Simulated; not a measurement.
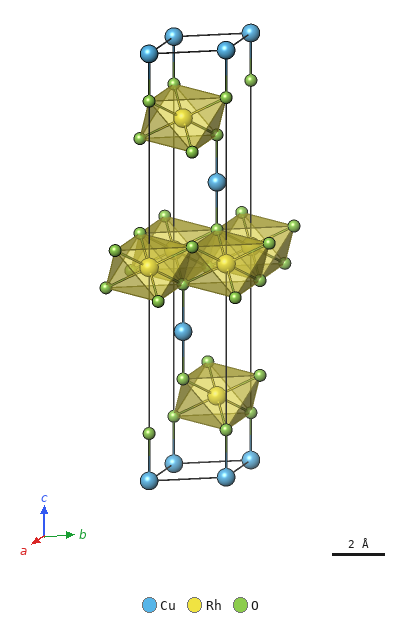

**Figure 1.** The structure (polyhedral view of the cell 3 times as large as that of the calculation, set on its symmetry axes, seen slightly off an axis; polyhedra are completed across the faces of the cell). An atom can appear more than once, as a periodic image.

Run report: CuRhO2, single-point calculation

- system: CuRhO2 (4 atoms in the cell)
- method: DFT PBE, scalar-relativistic, plane waves, PAW, spin-polarised

The structure derives from an entry of the Crystallography Open Database. It belongs to a series of runs on one base structure; here: structure reported for this formula (R-3m, No. 166). Figures and captions count atoms from 1; the log counts them from 0 in places.

Input file:
```yaml
crystal:
  lattice:
    - [1.5375004078, 0.8876762743, 5.72167]
    - [-1.5375004078, 0.8876762743, 5.72167]
    - [0.0, -1.7753525486, 5.72167]
  atoms:
    - { symbol: Cu, position: [0.0, 0.0, 0.0], spin: 1.0 }
    - { symbol: Rh, position: [0.5, 0.5, 0.5], spin: 1.0 }
    - { symbol: O, position: [0.111, 0.111, 0.111] }
    - { symbol: O, position: [0.889, 0.889, 0.889] }
basis:
  ecutwfc: 420
kpoints:
  mp_grid: { grid: [6, 6, 6] }
hamiltonian:
  xc: pbe
scf:
  occupations: { method: gaussian, width: 0.1 }
  lower_state_search: "off"
output:
  forces: true
  stress: true
  eigenvalues: true
  populations: true
magnetization:
  spin_polarized: true
```

Run as:
```bash
dft run input.yaml --threads 1 --pin off --max-ram 2560MiB --backend cpu --events-out ev --progress --plain --runs-dir out
```

Log:
```
basis.fft_grid_basis auto: the FFT boxes are laid along the combinations [[1, 0, -1], [0, 1, -1], [0, 0, 1]] of the cell's own vectors, 3.075, 3.075 and 5.991 Å long. The dense box has 24×24×45 points. Along the cell's own vectors, as sized, it would have 45×45×45, 3.52 times as many. Of the 12 symmetry operations that the crystal satisfies within crystal.symmetry.tolerance (time reversal apart; of a slab, those that keep its plane) the dense box along the cell's own vectors carries 12, and the one as laid loses 8 of those. basis.fft_grid_basis: typed keeps the cell's own vectors: state it where this run's energies or levels are differenced outside the engine with another run's, or held beside a run that keeps those vectors.
Engine: dft, aarch64-unknown-linux-gnu
Pseudopotentials: kind: paw
Pseudopotential: Cu, paw, valence charge 19, recommended cutoff 420 eV (normal), Cu.paw
Pseudopotential: Rh, paw, valence charge 17, recommended cutoff 420 eV (normal), Rh.paw
Pseudopotential: O, paw, valence charge 6, recommended cutoff 420 eV (normal), O.paw
Functional definition: PBE
  parameter kappa = 0.804
  parameter beta = 0.06672455060314922
  exchange = pbe_x(kappa = kappa, mu = beta*pi^2/3)
  correlation = pbe_c(beta = beta)
Crystal: 4 atoms, lattice volume = 46.854 Å³
Basis set: ecut = 420 eV, 919 PW (Γ), FFT grids on a1−a3, a2−a3, a3, exchange–correlation on 48×48×90 points (8 copies of the dense FFT grid, shifted against one another)
Bands: 30, of which v1, the nominal top of the filled ones, is band 24 counted from 1 (23 counted from 0)
Symmetry: 12 space group operations
Space group: R-3m (ITA 166), of the structure as read, at distance tolerance 3.6e-5 Å
Magnetic group: BNS 166.97 (UNI 1327), of the structure as read, at distance tolerance 3.6e-5 Å
k-points: 32 of 216
Non-local potential: Cu, projectors of the file, l = 0: 3, l = 1: 2, l = 2: 3, l = 3: 1
Non-local potential: Rh, projectors of the file, l = 0: 3, l = 1: 2, l = 2: 2, l = 3: 1
Non-local potential: O, projectors of the file, l = 0: 2, l = 1: 2, l = 2: 1
PAW form: soft (Blöchl's): semilocal exchange-correlation on the pseudo side does not see the compensation charge
PAW one-centre angular grid: Cu, 590 points (default); XC on 64 Gauss nodes
PAW one-centre angular grid: Rh, 590 points (default); XC on 64 Gauss nodes
PAW one-centre angular grid: O, 110 points (default); XC on 64 Gauss nodes
Initial density: superposition of atomic densities (chi_scale 0.1, normalization cell, long waves kept (reshape's long-wave potential 0.57 eV rms))
Starting moments: Σ|m| = 2 μB on 2 of 4 sites
Initial wavefunctions: pseudopotential atomic-orbital guess
Functional: x = pbe(κ = 0.804, μ = 0.2195149727645171), c = pbe(β = 0.06672455060314922)
SCF iter   1: F=—  HF=-14162.683785 eV  |F-HF|=—  |Δ(HF+E_count)|=         —  Δρ=1.37e-1 (↑8.36e-2 ↓1.37e-1)  dr2=3.09e1  dr2_m=2.05e0  M=1.183 μB ∫|m|=1.184 μB  β_m=0.30  ethr=3.10e-3  ⟨swp⟩=5.2  Hψ=7003  notcnv=0
preconditioner: auto → Kerker (q_TF=auto, 2.739 Å⁻¹)  [metal: Δε(μ)=0.005 eV  Ē_g=11.495 eV  σ=0.100 eV  W_gap=0.03  n_scr=16 (ndim 8)  ℏωp=30.7 eV  f_vac=0.006  D(μ)=5.63/eV (n_scr^D=80)]
spin=Collinear: Kerker preconditioning applied to the charge; magnetization (m = ρ↑ − ρ↓) channel mixes plain (no charge-response kernel on spin).
SCF iter   2: F=—  HF=-14160.653993 eV  |F-HF|=—  |Δ(HF+E_count)|=    2.03e0  Δρ=7.81e-2 (↑7.81e-2 ↓7.26e-2)  dr2=2.95e0  dr2_m=1.41e0  M=0.106 μB ∫|m|=0.313 μB  β_m=0.30  ethr=3.10e-3  ⟨swp⟩=2.3  Hψ=4172  notcnv=0  defer=69
SCF iter   3: F=—  HF=-14160.476219 eV  |F-HF|=—  |Δ(HF+E_count)|=   1.78e-1  Δρ=5.66e-2 (↑5.15e-2 ↓5.66e-2)  dr2=1.79e0  dr2_m=7.86e-1  M=0.043 μB ∫|m|=0.230 μB  β_m=0.30  ethr=3.10e-3  ⟨swp⟩=2.0  Hψ=3207  notcnv=0  defer=97
SCF iter   4: F=—  HF=-14160.338573 eV  |F-HF|=—  |Δ(HF+E_count)|=   1.38e-1  Δρ=3.84e-2 (↑3.84e-2 ↓2.85e-2)  dr2=3.27e-1  dr2_m=4.21e-1  M=0.000 μB ∫|m|=0.176 μB  β_m=0.30  ethr=3.10e-3  ⟨swp⟩=2.0  Hψ=2673  notcnv=0  defer=100
SCF iter   5: F=—  HF=-14160.358023 eV  |F-HF|=—  |Δ(HF+E_count)|=   1.94e-2  Δρ=2.82e-2 (↑2.82e-2 ↓2.09e-2)  dr2=1.95e-1  dr2_m=2.22e-1  M=0.000 μB ∫|m|=0.139 μB  β_m=0.30  ethr=6.81e-4  ⟨swp⟩=2.0  Hψ=2599  notcnv=0  defer=98
SCF iter   6: F=—  HF=-14160.341658 eV  |F-HF|=—  |Δ(HF+E_count)|=   1.64e-2  Δρ=2.03e-2 (↑2.03e-2 ↓1.57e-2)  dr2=6.50e-2  dr2_m=1.18e-1  M=0.000 μB ∫|m|=0.110 μB  β_m=0.30  ethr=4.06e-4  ⟨swp⟩=2.4  Hψ=2988  notcnv=0  defer=98
Mixer restart at iter 6: flushing history
spin-set hold released at iteration 6 (site moments contracting): the magnetisation degrees of freedom join the quasi-Newton model from the next iteration; the mixer history was flushed
SCF iter   7: F=—  HF=-14160.345721 eV  |F-HF|=—  |Δ(HF+E_count)|=   4.06e-3  Δρ=1.40e-2 (↑1.40e-2 ↓1.22e-2)  dr2=3.95e-2  dr2_m=6.36e-2  M=0.000 μB ∫|m|=0.086 μB  β_m=0.65  ethr=1.35e-4  ⟨swp⟩=1.1  Hψ=2436  notcnv=0  defer=98
SCF iter   8: F=—  HF=-14160.358372 eV  |F-HF|=—  |Δ(HF+E_count)|=   1.27e-2  Δρ=6.12e-3 (↑6.12e-3 ↓4.39e-3)  dr2=3.34e-2  dr2_m=6.24e-4  M=0.000 μB ∫|m|=0.019 μB  β_m=0.52  ethr=8.23e-5  ⟨swp⟩=2.0  Hψ=3141  notcnv=0  defer=98
SCF iter   9: F=—  HF=-14160.350838 eV  |F-HF|=—  |Δ(HF+E_count)|=   7.53e-3  Δρ=2.64e-3 (↑2.30e-3 ↓2.64e-3)  dr2=1.74e-2  dr2_m=1.11e-4  M=-0.000 μB ∫|m|=0.011 μB  β_m=0.56  ethr=6.97e-5  ⟨swp⟩=2.0  Hψ=3399  notcnv=0  defer=98
SCF iter  10: F=—  HF=-14160.349056 eV  |F-HF|=—  |Δ(HF+E_count)|=   1.78e-3  Δρ=9.79e-4 (↑9.79e-4 ↓9.76e-4)  dr2=4.94e-3  dr2_m=1.04e-5  M=-0.000 μB ∫|m|=0.003 μB  β_m=0.58  ethr=3.62e-5  ⟨swp⟩=1.0  Hψ=2272  notcnv=0  defer=98
SCF iter  11: F=—  HF=-14160.348256 eV  |F-HF|=—  |Δ(HF+E_count)|=   8.00e-4  Δρ=5.26e-4 (↑4.63e-4 ↓5.26e-4)  dr2=7.41e-4  dr2_m=6.87e-6  M=-0.000 μB ∫|m|=0.002 μB  β_m=0.79  ethr=1.03e-5  ⟨swp⟩=1.2  Hψ=1923  notcnv=0  defer=98
SCF iter  12: F=—  HF=-14160.348233 eV  |F-HF|=—  |Δ(HF+E_count)|=   2.30e-5  Δρ=5.58e-4 (↑4.00e-4 ↓5.58e-4)  dr2=3.25e-4  dr2_m=3.33e-6  M=-0.000 μB ∫|m|=0.001 μB  β_m=0.90  ethr=1.54e-6  ⟨swp⟩=2.6  Hψ=2729  notcnv=0  defer=98
SCF iter  13: F=—  HF=-14160.348164 eV  |F-HF|=—  |Δ(HF+E_count)|=   6.94e-5  Δρ=1.04e-4 (↑1.04e-4 ↓7.15e-5)  dr2=9.19e-6  dr2_m=1.78e-7  M=-0.000 μB ∫|m|=0.000 μB  β_m=0.95  ethr=6.78e-7  ⟨swp⟩=2.0  Hψ=2231  notcnv=0  defer=98
SCF iter  14: F=—  HF=-14160.348001 eV  |F-HF|=—  |Δ(HF+E_count)|=   1.63e-4  Δρ=4.23e-5 (↑4.23e-5 ↓1.30e-5)  dr2=8.70e-7  dr2_m=1.74e-7  M=-0.000 μB ∫|m|=0.000 μB  β_m=0.97  ethr=1.91e-8  ⟨swp⟩=2.0  Hψ=2689  notcnv=0  defer=98
iter 15 did not close the SCF: its close was put off for a magnetic moment that had not settled (scf_convergence_deferred on its scf_iter line)
SCF iter  15: F=-14160.348001 eV  HF=-14160.348001 eV  |F-HF|=3.19e-8  |Δ(HF+E_count)|=   1.55e-8  Δρ=8.13e-6 (↑8.13e-6 ↓7.87e-6)  dr2=3.60e-8  dr2_m=1.09e-8  M=-0.000 μB ∫|m|=0.000 μB  β_m=0.91  ethr=2.08e-10  ⟨swp⟩=9.1  Hψ=8819  notcnv=0
iter 16 did not close the SCF: its close was put off for a magnetic moment that had not settled (scf_convergence_deferred on its scf_iter line)
SCF iter  16: F=-14160.348001 eV  HF=-14160.348001 eV  |F-HF|=2.86e-10  |Δ(HF+E_count)|=   1.78e-9  Δρ=1.90e-6 (↑1.45e-6 ↓1.90e-6)  dr2=2.67e-9  dr2_m=3.15e-10  M=0.000 μB ∫|m|=0.000 μB  β_m=0.95  ethr=7.51e-11  ⟨swp⟩=2.0  Hψ=5962  notcnv=0
SCF iter  17: F=-14160.348001 eV  HF=-14160.348001 eV  |F-HF|=1.93e-10  |Δ(HF+E_count)|=  9.17e-10  Δρ=5.17e-7 (↑3.41e-7 ↓5.17e-7)  dr2=2.67e-10  dr2_m=2.91e-11  M=0.000 μB ∫|m|=0.000 μB  ethr=5.56e-12  ⟨swp⟩=1.0  Hψ=4677  notcnv=0
WARN: the starting moments were not kept: the SCF closed with an absolute magnetisation of 5.4e-6 μB, where they sum to 2 μB in size (2 sites). That is at most 0.1 of that sum. Measured as dr2_m measures the in/out step, that magnetisation stands 9.0e-12 eV from none, at or under the dr2_threshold of 1.0e-7 eV: it is no larger than a step whose dr2_m would equal this threshold. The system may hold no moment; this SCF shows only that its start led to no more than that. To try another start: raise the starting moments (crystal.atoms[].spin, magnetization.per_species, magnetization.initial_magnetization, or on a non-collinear deck that types none of these the spinor_matrix: blocks that start its atoms; where the total moment is fixed, keep their sum and leave initial_magnetization as it is; typed ones take the place of any that the run laid by itself, positive ones on a crystal's lanthanoids without a Hubbard term where scf.initial_density.shell_occupations: [] is typed) or, if the notice of its spin-set hold's release reads "site moments contracting" or "site moments show no strong build", lengthen the hold (scf.mixing.spin_hold: { on: { confirm: 4 } }). Each may lead to a state that holds a moment. A second SCF, from the converged charge density, with the starting moments and any scf.initial_density.shell_occupations laid on it anew, would have followed, and was not run: the deck does not ask for one (magnetization.retry_lost_moments is false, the default). To let it run, set magnetization.retry_lost_moments: true and run the deck again, where that key's refused combinations let it; where memory then withholds it, that run's warning says so.
SCF 1 converged in 17 iterations: F = -14160.348001 eV  dr2 = 2.67e-10
  greatest PAW one-centre occupation: 1.000 electrons in one spin orbital (limit 2), on the Cu atom at site 0 (counted from 0), in its partial waves of l = 0
```

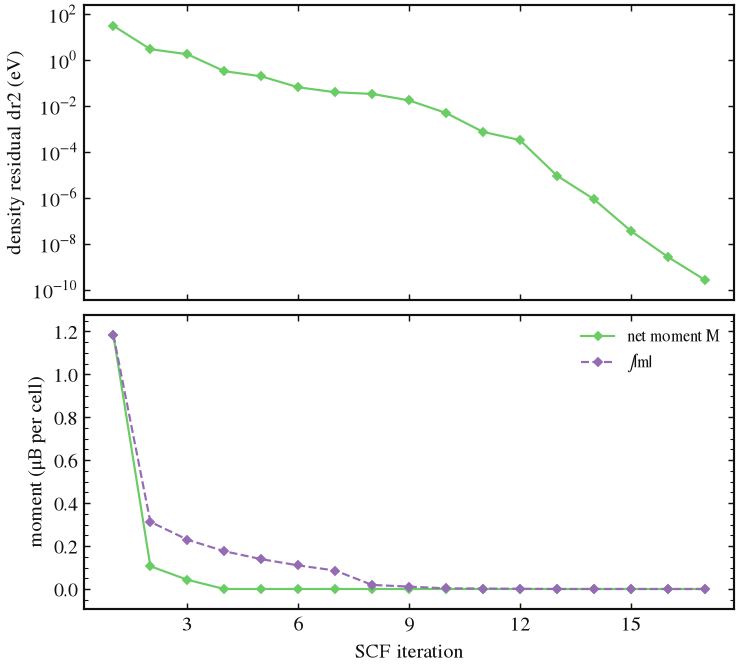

**Figure 2.** Convergence of the self-consistent field: density residual dr2 and magnetic moment against the SCF iteration. The residual falls at every step. The net moment goes from 1.2 to 0.0 μB per cell, and ∫|m| falls to zero.

```
SCF converged after 17 iterations
Magnetization: 0.0000 μB (24.0000 up, 24.0000 down)
Absolute magnetization: 0.0000 μB (∫|ρ↑−ρ↓|, with the PAW one-centre terms)
Spin contamination: 0.0000 ħ² per cell (⟨S²⟩ above its minimum at these occupations)
Per-site moments (μB) at R_I (Å): [(-1.0747911793057555e-6, 0.7859428953749997), (1.0605173049038082e-6, 0.8316651688705994), (-7.241716101496093e-7, 0.7859428953750001), (-7.241716101311709e-7, 0.7859428953749997)]
Free energy (F): -14160.348001 eV
Harris-Foulkes:  -14160.348001 eV  (|F-HF|=1.93e-10)
Internal energy: -14160.348001 eV  (E = F + TS)
E sigma→0 (E₀):  -14160.348001 eV
Fermi energy:    12.920909 eV
--- Per-component energies (eV) ---
  E_band       = -645.080295
  E_kinetic    = 1222.178294
  E_local      = -7498.752864  (includes V_loc(G=0)·N_el)
  E_nonlocal   = 847.761835
  E_hartree    = 3081.730286
  E_xc         = -455.564690
  E_vxc        = -577.883970  (∫ρ·V_xc dr)
  E_paw        = -5570.350903  (= ΣΔE_a)
  E_vpaw       = -801.851188  (= ΣTr[D̂ρ^β])
  E_aug_tail   = 0.006386  (compensation charges beyond the density's cutoff)
  E_ewald      = -5787.356345
  E_smearing   = -0.000000  (= −TS)
  E_closure    = 0.000000  (closes the sum)
  Σ components = -14160.348001   (vs F -14160.348001, Δ=0.00e0)
--- Forces (eV/Å), atoms counted from 1 ---
  atom   1  Cu     0.00000000     0.00000000     0.00000000
  atom   2  Rh     0.00000000     0.00000000    -0.00000000
  atom   3  O     -0.00000000     0.00000000    -1.49731635
  atom   4  O      0.00000000    -0.00000000     1.49731635
  max |Σ_I F_I| component: 1.85e-17 eV/Å
--- Stress (GPa, compression-positive) ---
        9.685879      -0.000000       0.000000
        0.000000       9.685879       0.000000
        0.000000       0.000000       0.802321
  P = ⅓ Tr σ = 6.7247 GPa (67.247 kbar)
--- Band table (eV; the first three rows and the last of 64) ---
  k-point 0 ↑: bands = ["-99.3326", "-66.1310", "-56.8823", "-56.6372", "-56.6372", "-34.0636", "-34.0636", "-33.8896", "-7.8271", "-6.2097", "4.3001", "5.3791", "5.3791", "8.3634", "8.9649", "9.3549", "9.3549", "10.4918", "10.4918", "10.6653", "10.6653", "10.9494", "10.9494", "11.9171", "14.3374", "15.7673", "15.7673", "19.1051", "20.8628", "24.7142"]
  k-point 1 ↑: bands = ["-99.3324", "-66.1273", "-56.8821", "-56.6391", "-56.6377", "-34.1097", "-34.0739", "-33.8819", "-7.5649", "-6.3388", "4.6863", "5.3064", "5.6481", "7.8047", "8.6575", "8.7639", "9.5123", "10.5289", "10.6404", "10.6544", "10.7302", "11.2894", "11.5672", "11.9855", "14.5521", "15.0943", "15.5447", "20.0537", "21.4917", "24.7672"]
  k-point 2 ↑: bands = ["-99.3322", "-66.1200", "-56.8817", "-56.6429", "-56.6388", "-34.2011", "-34.0946", "-33.8663", "-7.0368", "-6.5595", "5.1804", "5.6258", "6.1354", "6.5659", "8.0721", "8.4801", "9.9568", "10.6504", "10.7945", "10.8300", "10.9772", "11.5909", "11.9389", "12.1051", "14.4057", "15.0475", "15.3325", "20.0533", "21.6077", "23.4448"]
  k-point 31 ↓: bands = ["-99.3326", "-66.1310", "-56.8823", "-56.6372", "-56.6372", "-34.0636", "-34.0636", "-33.8897", "-7.7318", "-6.3571", "5.1754", "5.4269", "5.4269", "6.7823", "8.9356", "8.9356", "9.0889", "10.5842", "10.5842", "10.7669", "10.7669", "11.2912", "11.2912", "12.5408", "15.1835", "15.5623", "15.5623", "17.5261", "21.3331", "25.4926"]
--- Löwdin populations: 4 sites ---
  site symbol       q [e]    m [muB]
     0     Cu     18.4553     0.0000
     1     Rh     15.9880     0.0000
     2      O      6.6975    -0.0000
     3      O      6.6975    -0.0000
  spilling = 0.003370 (of n_electrons = 48.000000)
```

File populations.tsv:
```
# site	symbol	l	j	q_up	q_dn
# orbitals = lowdin
# n_electrons = 48.000000
# spilling = 0.003370
0	Cu	0_3S	-	0.998998	0.998998
0	Cu	0_4S	-	0.397942	0.397942
0	Cu	1_3P	-	2.999394	2.999394
0	Cu	2_3D	-	4.831306	4.831307
1	Rh	0_4S	-	0.995601	0.995601
1	Rh	0_5S	-	0.213875	0.213875
1	Rh	1_4P	-	2.996624	2.996624
1	Rh	2_4D	-	3.787917	3.787916
2	O	0_2S	-	0.885885	0.885885
2	O	1_2P	-	2.462841	2.462841
3	O	0_2S	-	0.885885	0.885885
3	O	1_2P	-	2.462841	2.462841
```

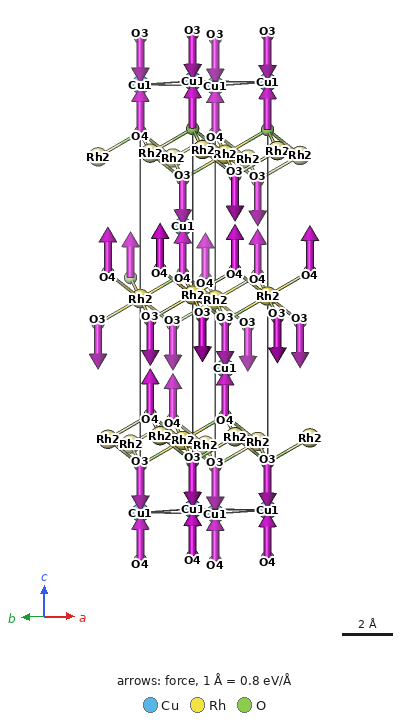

**Figure 3.** Forces on the atoms as pink arrows (ball-and-stick view of the cell 3 times as large as that of the calculation, set on its symmetry axes, seen at an oblique angle; neighbours outside the cell are drawn fainter; atoms are numbered from 1 in the order of the input). The largest act on O3, O4 (1.50 eV/Å). The geometry is not a stationary point of this energy.

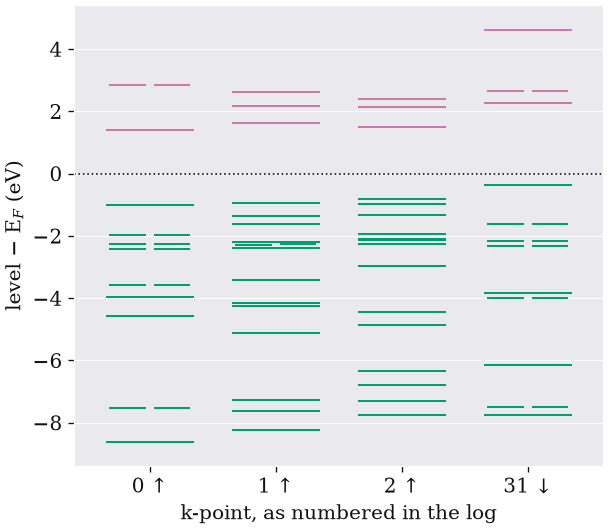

**Figure 4.** Kohn–Sham levels near the Fermi level (dotted) at the few k-points that the log prints; levels within 0.02 eV of each other stand side by side. Among these points the highest filled and lowest empty levels are 1.80 eV apart; the gap on the full mesh, 0.78 eV, has an edge at a point that isn't printed.

Summary:

| quantity | value |
| --- | --- |
| outcome | converged |
| space group (tolerance 0.01 Å) | R-3m (166) |
| electrons treated | 48 |
| free energy | −14160.3480 eV |
| Fermi energy | 12.921 eV |
| gap on the k-point mesh | 0.78 eV |
| net moment of the cell | 0.00 μB |
| integrated absolute moment | 0.00 μB |
| pressure | 6.72 GPa |
| largest force (length of the vector) | 1.497 eV/Å |
| hardware | 1 thread of Arm Neoverse V1, 24 GiB of memory available, shared host |
| wall time | 11 s |
| peak memory | 0.37 GiB |

Warnings of the run: some starting moments were not kept. Semilocal DFT without U tends to delocalise the d electrons of such compounds and to underestimate the gap.
